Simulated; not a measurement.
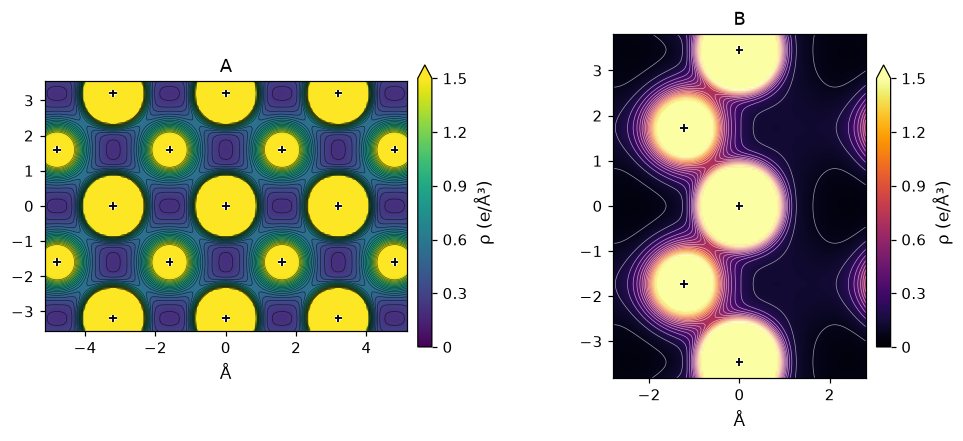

The valence pseudo-density of 2 systems, each on a plane through atoms (crosses mark nuclei in the plane).

Level of theory: DFT r2SCAN, scalar-relativistic, plane waves, PAW.

System 1: HfN, the (110) plane of the conventional cell. Space group F-43m; a cell that goes back to a database of computed crystals (as listed there, or changed since), not necessarily the ambient phase; computed without spin polarisation.

System 2: HfC, the (001) plane of the conventional cell. Space group I4/mmm; computed pressure about 11 GPa in this cell.

```yaml
crystal:
  lattice:
    - [3.19994, 0.00000, 0.00069]
    - [0.00000, 3.19994, 0.00069]
    - [0.00103, 0.00103, 4.68912]
  atoms:
    - { symbol: Hf, position: [0.00000, 0.00000, 0.00000] }
    - { symbol: Hf, position: [0.50000, 0.50000, 0.50000] }
    - { symbol: C, position: [0.00000, 0.00000, 0.50000] }
    - { symbol: C, position: [0.50000, 0.50000, 0.00000] }
```

Which map belongs to which system?

Answer. Panel A is system 2, HfC: the plane holds Hf and C. Hf–C (2.26 Å): ρ is about 0.57 e/Å³ halfway. Panel B is system 1, HfN: the plane holds Hf and N. Hf–N (2.12 Å): the density is about 0.75 e/Å³ at the midpoint.

Of two timed runs behind this (r2SCAN cell relaxation; inputs of 2 atoms), the shorter needed 21 s of wall time and the longer 69 s, on 1 to 2 threads of AMD EPYC 9R45 (Zen 5) or Arm Neoverse V2. The hosts were shared with other jobs. The program was a development build.
